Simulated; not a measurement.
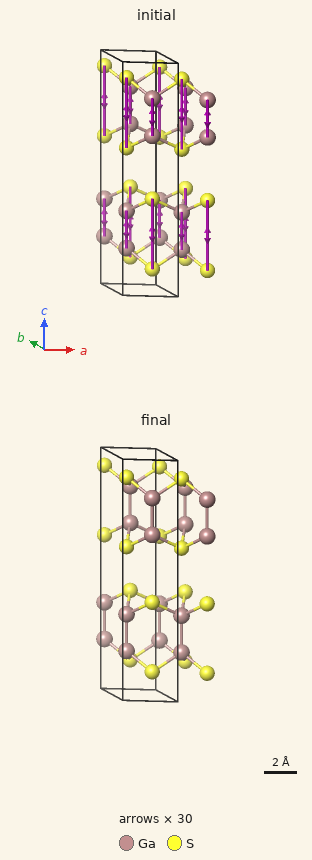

The structure of a crystal of GaS (set up in P6_3/mmc) before (top) and after (bottom) a relaxation, at one scale. The purple arrows give the displacements (the part carried along by the change of the cell is left out), magnified 30 times.

The picture is a ball-and-stick view of the cell of the calculation, repeated 2 × 2 × 1 with one cell outlined, seen slightly off an axis.

Theory: DFT PBEsol, scalar-relativistic, plane waves, PAW; settings changed.

Input
```yaml
crystal:
  lattice:
    - [3.5849995356, 0.0, 0.0]
    - [-1.7924997678, 3.1047006704, 0.0]
    - [0.0, 0.0, 15.5]
  atoms:
    - { symbol: Ga, position: [0.3333333333, 0.6666666667, 0.17] }
    - { symbol: Ga, position: [0.6666666667, 0.3333333333, 0.67] }
    - { symbol: Ga, position: [0.3333333333, 0.6666666667, 0.33] }
    - { symbol: Ga, position: [0.6666666667, 0.3333333333, 0.83] }
    - { symbol: S, position: [0.3333333333, 0.6666666667, 0.6] }
    - { symbol: S, position: [0.6666666667, 0.3333333333, 0.1] }
    - { symbol: S, position: [0.3333333333, 0.6666666667, 0.9] }
    - { symbol: S, position: [0.6666666667, 0.3333333333, 0.4] }
basis:
  ecutwfc: 420
kpoints:
  mp_grid: { grid: [9, 9, 2] }
hamiltonian:
  xc: pbesol
scf:
  occupations: { method: gaussian, width: 0.02 }
  convergence: { dr2_threshold: 1.0e-09 }
  initial_density: { chi_scale: 0.1 }
output:
  forces: true
  eigenvalues: true
  stress: true
relax:
  adjacent_minimum: "off"
  f_tol: 0.005
  max_steps: 80
  cell: { stress_tol: 0.05 }
```

Command:
```bash
dft run input.yaml --threads 4 --pin off --max-ram 9216MiB --backend cpu --events-out ev --progress --plain --runs-dir out
```

**Summarise the run.**

The largest moves relative to the cell, 0.097 Å, are those of S5, S6, S7 and S8. S6 goes along +c. By element the largest moves are S 0.097 Å, Ga 0.062 Å. The drawn cell changes as follows: a = b 3.585 → 3.569 Å (−0.5 %), c 15.500 → 16.010 Å (+3.3 %); the volume changes by +2.3 %. Near-neighbour distances that change, for instance: Ga1–Ga3 2.480 → 2.437 Å, Ga1–S6 2.337 → 2.329 Å. The space group stays P6_3/mmc (No. 194). After 4 accepted moves (5 points after the start) the energy has fallen by 3.6 meV per atom. The largest force component goes from 0.21 to 0.0025 eV/Å. Pressure: −0.85 GPa at the start and 0.01 GPa at the end. The SCF was repeated once at an unchanged geometry on a basis and grid sized afresh for the cell, which shifted the energy by 0.1 meV per atom at most.
